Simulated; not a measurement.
**TaO2: a changed input and its effect**

System: TaO2 (P4₂/mnm, 6 atoms in the cell).
Method of run 1: DFT PBE, scalar-relativistic, plane waves, PAW, no spin polarisation.

The structure derives from a Materials Project entry. Text and figures count atoms from 1; the logs count them from 0 in places.

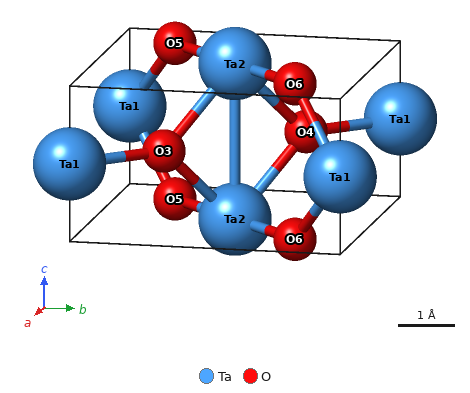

**Figure 1.** The input geometry (ball-and-stick view of the cell of the calculation, seen slightly off an axis; atoms are numbered from 1 in the order of the input).

## Input, run 1
```yaml
crystal:
  lattice:
    - [5.007146, 0.0, 0.0]
    - [0.0, 5.007146, 0.0]
    - [0.0, 0.0, 2.876101]
  atoms:
    - { symbol: Ta, position: [0.0, 0.0, 0.5] }
    - { symbol: Ta, position: [0.5, 0.5, 0.0] }
    - { symbol: O, position: [0.714724, 0.285276, 0.5] }
    - { symbol: O, position: [0.285276, 0.714724, 0.5] }
    - { symbol: O, position: [0.214724, 0.214724, 0.0] }
    - { symbol: O, position: [0.785276, 0.785276, 0.0] }
basis:
  ecutwfc: 420
kpoints:
  mp_grid: { grid: [8, 8, 12] }
hamiltonian:
  xc: pbe
scf:
  occupations: { method: gaussian, width: 0.1 }
output:
  forces: true
  stress: true
  eigenvalues: true
  populations: true
```

Launched with:
```bash
dft run input.yaml --threads 1 --pin off --max-ram 2560MiB --backend cpu --events-out ev --progress --plain --runs-dir out
```

Hardware: 1 thread of Arm Neoverse V1, 24 GiB of memory available, shared host.

## Output, shortened to warnings, some set-up lines, iterations and results (run 1)
```
Basis set: ecut = 420 eV, 1413 PW (Γ), exchange–correlation on 72×72×40 points (8 copies of the dense FFT grid, shifted against one another)
Symmetry: 16 space group operations
k-points: 105 of 768
Initial density: superposition of atomic densities (neutral atoms: chi_scale 0, normalization atom), corrected by the library's trained network
[...]
SCF iter   1: F=—  HF=-22139.764160 eV  |F-HF|=—  |Δ(HF+E_count)|=         —  Δρ=5.18e-3  dr2=1.05e-2  ethr=1.77e-3  ⟨swp⟩=5.5  Hψ=13778  notcnv=0  defer=3
SCF iter   2: F=—  HF=-22139.763170 eV  |F-HF|=—  |Δ(HF+E_count)|=   9.90e-4  Δρ=1.59e-3  dr2=8.69e-4  ethr=2.11e-5  ⟨swp⟩=2.9  Hψ=6841  notcnv=0  defer=3
SCF iter   3: F=—  HF=-22139.763033 eV  |F-HF|=—  |Δ(HF+E_count)|=   1.36e-4  Δρ=4.46e-4  dr2=1.08e-4  ethr=1.74e-6  ⟨swp⟩=2.0  Hψ=4986  notcnv=0  defer=3
SCF iter   4: F=—  HF=-22139.763031 eV  |F-HF|=—  |Δ(HF+E_count)|=   1.84e-6  Δρ=1.23e-4  dr2=7.08e-6  ethr=2.15e-7  ⟨swp⟩=2.0  Hψ=4914  notcnv=0  defer=3
SCF iter   5: F=—  HF=-22139.762997 eV  |F-HF|=—  |Δ(HF+E_count)|=   3.48e-5  Δρ=2.68e-5  dr2=2.89e-7  ethr=1.42e-8  ⟨swp⟩=2.0  Hψ=4525  notcnv=0  defer=3
SCF iter   6: F=-22139.762997 eV  HF=-22139.762997 eV  |F-HF|=6.69e-9  |Δ(HF+E_count)|=   3.45e-7  Δρ=6.14e-6  dr2=1.60e-8  ethr=2.00e-10  ⟨swp⟩=8.9  Hψ=14025  notcnv=0
SCF 1 converged in 6 iterations: F = -22139.762997 eV  dr2 = 1.60e-8
SCF converged after 6 iterations
Free energy (F): -22139.762997 eV
Harris-Foulkes:  -22139.762997 eV  (|F-HF|=6.69e-9)
Internal energy: -22139.747262 eV  (E = F + TS)
E sigma→0 (E₀):  -22139.755129 eV
Entropy (-TS):   -0.015735 eV (-2.623 meV/atom)
Fermi energy:    13.313338 eV
--- Per-component energies (eV) ---
  E_band       = -352.954151
  E_kinetic    = 1430.570342
  E_local      = -2877.061021  (includes V_loc(G=0)·N_el)
  E_nonlocal   = 219.826808
  E_hartree    = 1012.640107
  E_xc         = -730.382566
  E_vxc        = -782.457645  (∫ρ·V_xc dr)
  E_paw        = -17425.958790  (= ΣΔE_a)
  E_vpaw       = -369.125648  (= ΣTr[D̂ρ^β])
  E_aug_tail   = 0.010396  (compensation charges beyond the density's cutoff)
  E_ewald      = -3769.392539
  E_smearing   = -0.015735  (= −TS)
  E_closure    = 0.000000  (closes the sum)
  Σ components = -22139.762997   (vs F -22139.762997, Δ=0.00e0)
--- Forces (eV/Å), atoms counted from 1 ---
  atom   1  Ta     0.00000000    -0.00000000     0.00000000
  atom   2  Ta    -0.00000000     0.00000000     0.00000000
  atom   3  O     -0.05507158     0.05507158     0.00000000
  atom   4  O      0.05507158    -0.05507158     0.00000000
  atom   5  O     -0.05507158    -0.05507158     0.00000000
  atom   6  O      0.05507158     0.05507158     0.00000000
  max |Σ_I F_I| component: 1.39e-17 eV/Å
--- Stress (GPa, compression-positive) ---
       -1.123752       0.000000       0.000000
        0.000000      -1.123752       0.000000
        0.000000       0.000000      -1.124221
  P = ⅓ Tr σ = -1.1239 GPa (-11.239 kbar)
--- Löwdin populations: 6 sites ---
  site symbol       q [e]
     0     Ta     11.5642
     1     Ta     11.5642
     2      O      6.6671
     3      O      6.6671
     4      O      6.6671
     5      O      6.6671
  spilling = 0.004067 (of n_electrons = 50.000000)
```

The input of run 2 differs as follows (lines with − go, lines with + come):
```diff
-    - [5.007146, 0.0, 0.0]
-    - [0.0, 5.007146, 0.0]
-    - [0.0, 0.0, 2.876101]
+    - [5.1471983705, 0.0, 0.0]
+    - [0.0, 5.1471983705, 0.0]
+    - [0.0, 0.0, 2.9821076072]
-    - { symbol: O, position: [0.714724, 0.285276, 0.5] }
-    - { symbol: O, position: [0.285276, 0.714724, 0.5] }
-    - { symbol: O, position: [0.214724, 0.214724, 0.0] }
-    - { symbol: O, position: [0.785276, 0.785276, 0.0] }
+    - { symbol: O, position: [0.7098149512, 0.2901850488, 0.5] }
+    - { symbol: O, position: [0.2901850488, 0.7098149512, 0.5] }
+    - { symbol: O, position: [0.2098149512, 0.2098149512, 0.0] }
+    - { symbol: O, position: [0.7901850488, 0.7901850488, 0.0] }
+  mixing: { algorithm: broyden, beta: 0.9 }
-  populations: true
```

Predict how the results change.

With the same functional and potentials, run 2 lies 78.7 meV per atom higher. The pressure goes from −1.12 to −19.25 GPa. The largest force goes from 0.078 to 0.001 eV/Å. The volume per atom goes from 12.02 to 13.17 Å³. The number of SCF iterations is the same. The plane waves at Γ go from 1413 to 1529.

## Output, shortened to warnings, some set-up lines, iterations and results (run 2)
```
Basis set: ecut = 420 eV, 1529 PW (Γ), exchange–correlation on 72×72×40 points (8 copies of the dense FFT grid, shifted against one another)
Symmetry: 16 space group operations
k-points: 105 of 768
Initial density: superposition of atomic densities (neutral atoms: chi_scale 0, normalization atom), corrected by the library's trained network
[...]
SCF iter   1: F=—  HF=-22139.292410 eV  |F-HF|=—  |Δ(HF+E_count)|=         —  Δρ=4.85e-3  dr2=1.19e-2  ethr=1.77e-3  ⟨swp⟩=5.4  Hψ=13698  notcnv=0
SCF iter   2: F=—  HF=-22139.290791 eV  |F-HF|=—  |Δ(HF+E_count)|=   1.62e-3  Δρ=1.11e-3  dr2=5.10e-4  ethr=2.38e-5  ⟨swp⟩=2.0  Hψ=6653  notcnv=0  κ⁻¹=1.0e0(r=1)
SCF iter   3: F=—  HF=-22139.290904 eV  |F-HF|=—  |Δ(HF+E_count)|=   1.12e-4  Δρ=2.11e-4  dr2=1.97e-5  ethr=1.02e-6  ⟨swp⟩=2.0  Hψ=5716  notcnv=0  κ⁻¹=8.8e-3(r=2)
SCF iter   4: F=—  HF=-22139.290926 eV  |F-HF|=—  |Δ(HF+E_count)|=   2.24e-5  Δρ=7.09e-5  dr2=1.88e-6  ethr=3.94e-8  ⟨swp⟩=2.1  Hψ=5045  notcnv=0  κ⁻¹=7.9e-4(r=3)
SCF iter   5: F=—  HF=-22139.290928 eV  |F-HF|=—  |Δ(HF+E_count)|=   2.18e-6  Δρ=2.41e-5  dr2=2.77e-7  ethr=3.77e-9  ⟨swp⟩=2.0  Hψ=5246  notcnv=0  κ⁻¹=6.5e-5(r=4)
SCF iter   6: F=-22139.290928 eV  HF=-22139.290928 eV  |F-HF|=3.73e-9  |Δ(HF+E_count)|=   1.80e-7  Δρ=6.71e-6  dr2=2.07e-8  ethr=2.00e-10  ⟨swp⟩=9.0  Hψ=13860  notcnv=0
SCF 1 converged in 6 iterations: F = -22139.290928 eV  dr2 = 2.07e-8
SCF converged after 6 iterations
Stability not checked: this state was not tested for a lower state beside it, because the mixer in use, unlike msr1, does not test its closes by its own steps (another_mixer; see scf.mixing.algorithm and scf.lower_state_search)
Free energy (F): -22139.290928 eV
Harris-Foulkes:  -22139.290928 eV  (|F-HF|=3.73e-9)
Internal energy: -22139.273698 eV  (E = F + TS)
E sigma→0 (E₀):  -22139.282313 eV
Entropy (-TS):   -0.017230 eV (-2.872 meV/atom)
Fermi energy:    11.795154 eV
--- Per-component energies (eV) ---
  E_band       = -420.120121
  E_kinetic    = 1416.605510
  E_local      = -3031.265340  (includes V_loc(G=0)·N_el)
  E_nonlocal   = 217.089980
  E_hartree    = 1060.354966
  E_xc         = -726.567638
  E_vxc        = -777.328560  (∫ρ·V_xc dr)
  E_paw        = -17423.270035  (= ΣΔE_a)
  E_vpaw       = -365.936059  (= ΣTr[D̂ρ^β])
  E_aug_tail   = 0.010215  (compensation charges beyond the density's cutoff)
  E_ewald      = -3652.231356
  E_smearing   = -0.017230  (= −TS)
  E_closure    = -0.000000  (closes the sum)
  Σ components = -22139.290928   (vs F -22139.290928, Δ=0.00e0)
--- Forces (eV/Å), atoms counted from 1 ---
  atom   1  Ta     0.00000000    -0.00000000     0.00000000
  atom   2  Ta    -0.00000000    -0.00000000    -0.00000000
  atom   3  O     -0.00041967     0.00041967     0.00000000
  atom   4  O      0.00041967    -0.00041967    -0.00000000
  atom   5  O     -0.00041967    -0.00041967     0.00000000
  atom   6  O      0.00041967     0.00041967    -0.00000000
  max |Σ_I F_I| component: 1.41e-18 eV/Å
--- Stress (GPa, compression-positive) ---
      -19.269195       0.000000       0.000000
        0.000000     -19.269195       0.000000
        0.000000       0.000000     -19.220655
  P = ⅓ Tr σ = -19.2530 GPa (-192.530 kbar)
```

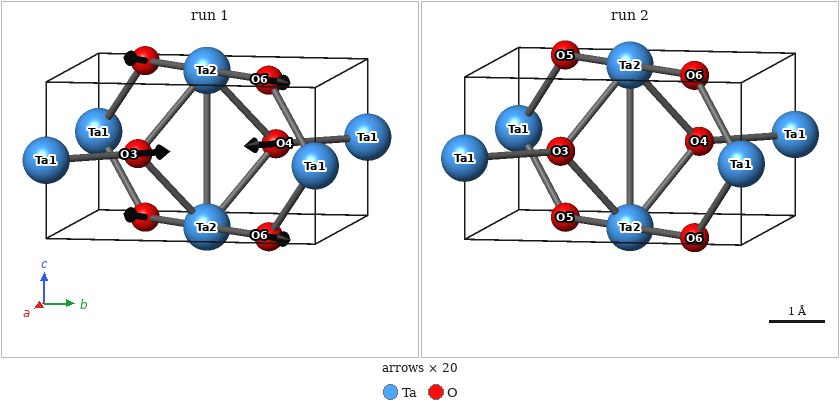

**Figure 2.** The two input geometries at one scale (ball-and-stick view of the cell of the calculation, seen slightly off an axis). The black arrows on the first give the shifts of the atoms relative to the cell, with their mean removed, magnified 20 times. The largest moves relative to the cell, 0.036 Å, are those of O3, O4, O5 and O6. Ta stays in place. (The mean shift of all atoms is removed.) The drawn cell changes as follows: a = b 5.007 → 5.147 Å (+2.8 %), c 2.876 → 2.982 Å (+3.7 %); the volume changes by +9.6 %. Among the contacts that change: Ta1–Ta1 2.876 → 2.982 Å, Ta1–O3 2.020 → 2.112 Å, Ta1–O5 2.093 → 2.134 Å.

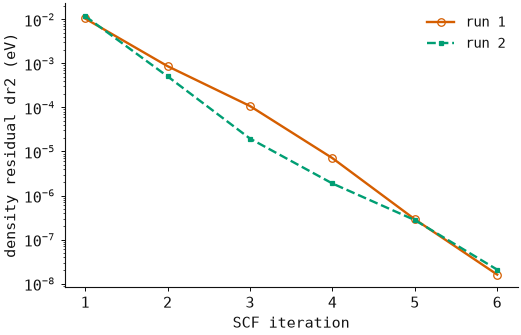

**Figure 3.** Convergence of the two runs: density residual dr2 against the SCF iteration. Run 1 takes 6 iterations in all, and run 2 takes 6.

## The two runs side by side

```tsv
quantity	run 1	run 2
outcome	converged	converged
free energy per atom (eV)	−3689.9605	−3689.8818
energy per atom, smearing taken to zero (eV)	−3689.9592	−3689.8804
gap on the mesh (eV)	0.00	0.00
pressure (GPa)	−1.12	−19.25
volume per atom (Å³)	12.02	13.17
largest force (eV/Å)	0.078	0.001
SCF iterations	6	6
irreducible k-points	105	105
plane waves at Γ	1413	1529
wall time (shared host)	15 s	12 s
```

For both runs: Spin–orbit coupling is left out, which matters for Ta. For run 2: The cell is under a tension of 19.3 GPa at this level, so it is not at its volume of zero pressure.
